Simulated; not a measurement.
```
CELL_PARAMETERS angstrom
3.97349 0.00000 0.00000
-1.98675 3.44115 0.00000
0.00000 0.00000 23.13347
ATOMIC_POSITIONS crystal
Te 0.66667 0.33333 0.19452
Pt 0.00000 0.00000 0.25540
Te 0.33333 0.66667 0.31628
Te 0.33333 0.16667 0.46455
Pt 0.00000 0.50000 0.52543
Te 0.66667 0.83333 0.58631
```

PAW files of the earlier set (soft_1).

Level of theory: DFT PBE+D3(BJ), scalar-relativistic, plane waves, PAW.

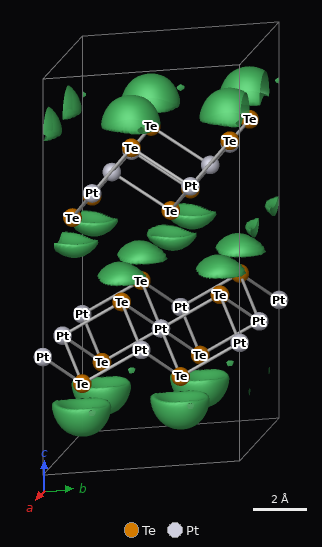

Te2Pt (slab). Isosurface of the ELF at 0.7 (green), seen slightly off an axis. Core shells and regions of very low density are left out. Sticks mark near contacts.

Where are the electrons localised?

Answer. At this value the surface marks out four lobes on Te, pointing away from the bonds (lone pairs), counted in one cell of 6 atoms. Counts are for one cell; the picture repeats the cell along the surface. Along the contacts the grid gives the following. Te–Pt (2.69 Å): the ELF is about 0.55 at the midpoint.

Run time: the PBE+D3(BJ) single point behind this (6 atoms in its input) needed 54 s of wall time on 2 threads of Arm Neoverse N1, with a peak memory of 0.72 GiB. The host was shared with other jobs. The program was a development build.
